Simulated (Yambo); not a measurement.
System: PbO, space group P4/nmm, 4 atoms in the cell; a = 3.990 Å, c = 5.010 Å (tetragonal axes). Starting point: PBEsol, PseudoDojo 0.4.1 SR PBEsol standard, no spin polarisation, no spin-orbit coupling, 4×4×4 k mesh, 1143 eV cutoff, fixed occupations (Yambo). Many-body step: G0W0 with frequency dependence of W plasmon pole, bands in the response 120, bands in the self-energy 120, cutoff of the response matrix 12 Ry and cutoff of exchange and Vxc 84 Ry.

In PBEsol the smallest gap over these k points is 1.09 eV, with direct gaps of 2.02 eV at M and 2.34 eV at Γ.

**What does G0W0 give?**

Over the k points that were corrected, the smallest gap goes from 1.09 eV in PBEsol (Γ to M) to 1.47 eV in G0W0 (Γ to M), a change of +0.38 eV (+35 %). Counted from the valence top, the lowest empty level moves by +0.38 eV at M and +0.46 eV at Γ: a spread of 0.08 eV on a mean of 0.42 eV, so one scissor shift describes this level only roughly. Only one empty level a point was corrected, so a higher one could drop under them. The top filled level also moves against the valence top, by +0.20 eV at M. The quasiparticle weight (renormalisation factor) lies between 0.75 and 0.83 for the top filled and first empty levels.

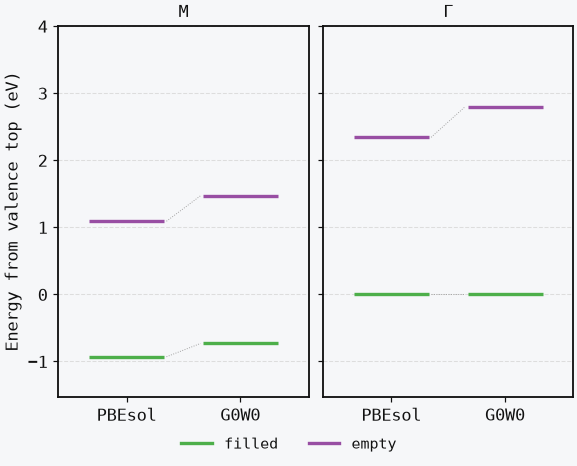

Levels at M and Γ in PBEsol and in G0W0, each set counted from its own valence top. Only the states that were corrected are drawn, so degenerate partners can be missing.

```
k point  PBEsol direct gap (eV)  G0W0 direct gap (eV)
      M                    2.02                  2.20
      Γ                    2.34                  2.80
```

The potentials hold a filled d shell without the s and p states of that shell, which can shift GW gaps by tenths of an eV, either way. Spin-orbit coupling is left out, which matters for Pb. The k mesh is thin for GW. Bands, cutoffs and mesh are finite, so these values aren't at the basis limit.

Cost: the Yambo run behind this (4 atoms in its input) took 2.5 min of wall time on one thread of Arm Neoverse V2. The host was shared with other jobs, which can slow a run. The ground-state run before it isn't counted.
